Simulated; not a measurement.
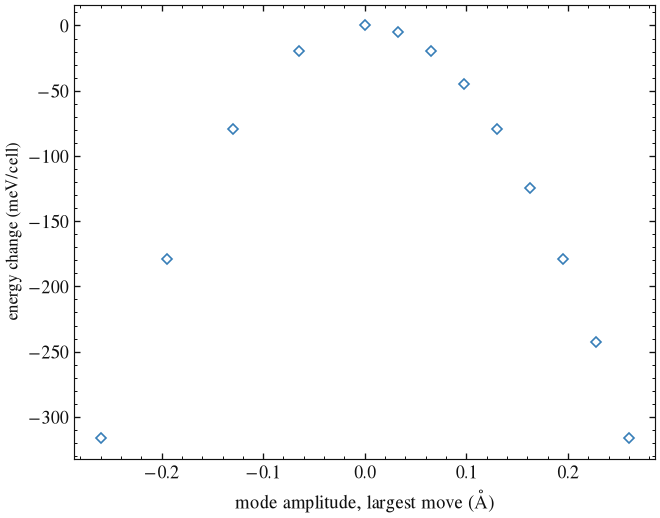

Plotted: energy change against mode amplitude for W₃O, space group Pm-3n (No. 223).

Structure:
```yaml
crystal:
  lattice:
    - [4.83135, 0.00000, 0.00000]
    - [0.00000, 4.83135, 0.00000]
    - [0.00000, 0.00000, 4.83135]
  atoms:
    - { symbol: W, position: [0.50000, 0.75000, 0.00000] }
    - { symbol: W, position: [0.00000, 0.50000, 0.75000] }
    - { symbol: W, position: [0.25000, 0.00000, 0.50000] }
    - { symbol: W, position: [0.50000, 0.25000, 0.00000] }
    - { symbol: W, position: [0.00000, 0.50000, 0.25000] }
    - { symbol: W, position: [0.75000, 0.00000, 0.50000] }
    - { symbol: O, position: [0.50000, 0.50000, 0.50000] }
    - { symbol: O, position: [0.00000, 0.00000, 0.00000] }
```

Displacement pattern for amplitude 1 (x, y, z for each atom, in the order of the cell):
```tsv
atom	x	y	z
W1	0.00	-0.02	0.00
W2	0.00	-0.03	0.00
W3	0.00	-0.03	0.00
W4	0.00	-0.02	0.00
W5	0.00	-0.03	0.00
W6	0.00	-0.03	0.00
O7	0.00	1.00	0.00
O8	0.00	1.00	0.00
```

Method: a normal mode of the cell frozen into a crystal at growing amplitude, by plane-wave density functional theory with PAW datasets, free energies less that of the undisturbed cell; scalar-relativistic. Level: PBEsol, no spin polarisation.

wave cutoff 420 eV; k mesh 8×8×8; occupations Gaussian; smearing width 0.15 eV; k shift (0, 0, 0) (mesh steps); start relaxed.

The points at mode amplitude −0.195, −0.065, 0.13 and 0.26 follow from computed ones by symmetry.

Question: Is the given structure stable along this path?

Answer: No: the energy falls on both sides, so the starting structure is a maximum along this path and is unstable to this distortion.

Question: At which mode amplitude is the energy change least?

Answer: The lowest computed point is at mode amplitude −0.2600 Å (−316.3 meV/cell), at the edge of the range, so the minimum may lie beyond it; the curve passes over a maximum at 0.0000 Å (0.0 meV/cell).

Question: What does the calculation give for the harmonic force constant k (E = k x²/2 near the start)?

Answer: −9.44 eV/Å².

Question: What does the calculation give for the phonon wavenumber?

Answer: −279 cm⁻¹.

Keep in mind: no spin polarisation, a magnetic state may lie lower.

Timing: 9 of the runs behind this (PBEsol single point; inputs of 8 atoms) needed 18 to 26 s of wall time each (median 19 s), on 2 threads of Intel Xeon at 2.5 GHz (Skylake/Cascade Lake) or Intel Xeon at 2.7 GHz. Launch command: `dft run input.yaml --threads 2 --pin off --max-ram 5120MiB --backend cpu --events-out ev --progress --plain --runs-dir out`. The hosts were shared, and the program was a development build.
